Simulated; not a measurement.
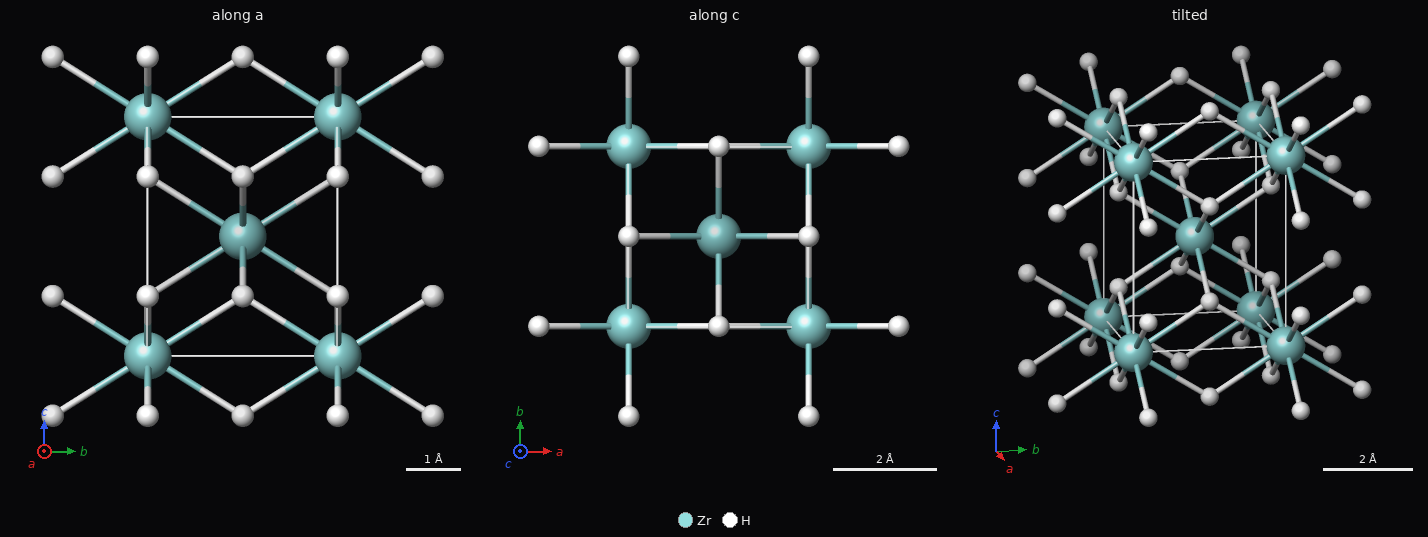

We look at a ball-and-stick model of the crystal along the a axis, along the c axis and slightly off an axis. One conventional unit cell is outlined, and atoms on its boundary appear in each equivalent place. Some atoms of the next cells are drawn as well.

The cell is given by a = 3.521 Å, b = 3.521 Å, c = 4.432 Å, α = 90.00°, β = 90.00°, γ = 90.00°.

Bonding distances used: H–Zr up to 2.62 Å (cut-off distances).

The composition is ZrH₂.

Q: Identify the Bravais lattice.

A: Body-centred tetragonal.

Q: Identify the space group.

A: I4/mmm (No. 139), with Zr on 2a and H on 4d.

Q: Describe the environment of the Zr atoms.

A: Each Zr has eight H in a cubic arrangement at about 2.1 Å. Some metal-metal contacts may not be counted.

Q: What extended units do the bonds make?

A: The bonds build a three-dimensional framework.

Starting structure: a structure as deposited in the Crystallography Open Database, with elements exchanged, so it need not be a known form of the compound. What is shown is the relaxed result from DFT r2SCAN, scalar-relativistic, plane waves, PAW.

Timing: the r2SCAN cell relaxation behind this (3 atoms in its input) took 39 s (wall time) on one thread of virtual AMD Turin (Zen 5), with a peak memory of 0.56 GiB. Launch command: `dft run input.yaml --threads 1 --pin off --max-ram 2560MiB --backend cpu --events-out ev --progress --plain --runs-dir out`. The host was shared, and the program was a development build.
